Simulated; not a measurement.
```
Zr S
1.0
     3.63511    0.00000    0.00000
    -1.81755    3.14810    0.00000
     0.00000    0.00000    5.72040
Zr S
1 2
Cartesian
  0.0000 0.0000 0.0000
  1.8176 1.0494 4.2602
  0.0000 2.0987 1.4602
```

Space group P-3m1; a cell that goes back to a database of computed crystals (as listed there, or changed since), not necessarily the ambient phase; computed pressure about 3 GPa in this cell.

Computed with an electronic-structure code, DFT r2SCAN, scalar-relativistic, plane waves, PAW.

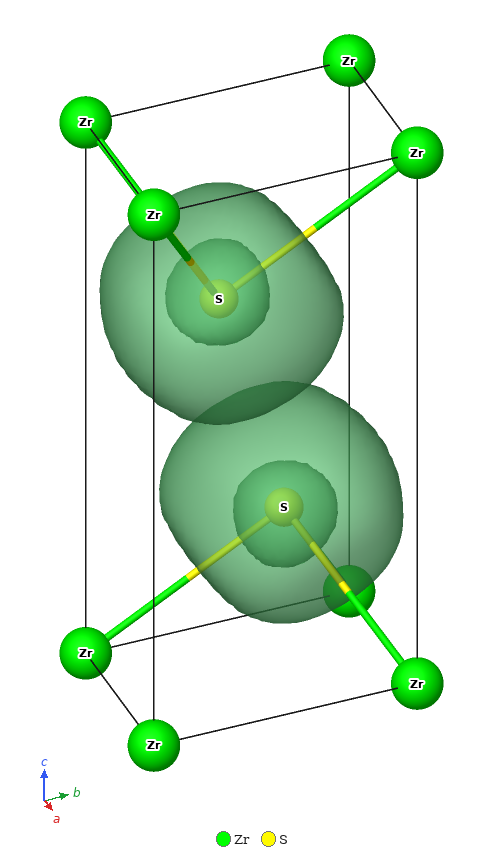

ZrS₂. Isosurface of the electron localisation function at 0.7 (green), seen slightly off an axis. Only the valence region is drawn (cores and ρ < 0.01 e/Å³ removed). Sticks mark near contacts.

Core electrons are frozen (PAW), and the valence fields are smoothed inside the atomic spheres.

> Describe the localisation domains.

The surface consists of two regions wrapped around S (the valence shell of each), counted in one cell of 3 atoms. Regions shared between cells count once. Profiles from the grid: Zr–S (2.56 Å): the ELF peaks at about 0.85 in the valence shell of S, 0.8 Å from its nucleus, and is about 0.40 at the midpoint.

The r2SCAN single point behind this (3 atoms in its input) needed 22 s of wall time on 2 threads of Arm Neoverse V2, with a peak memory of 0.51 GiB. Command: `dft run input.yaml --threads 2 --pin off --max-ram 5120MiB --backend cpu --events-out ev --progress --plain --runs-dir out`. The host was shared with other jobs. The program was a development build.
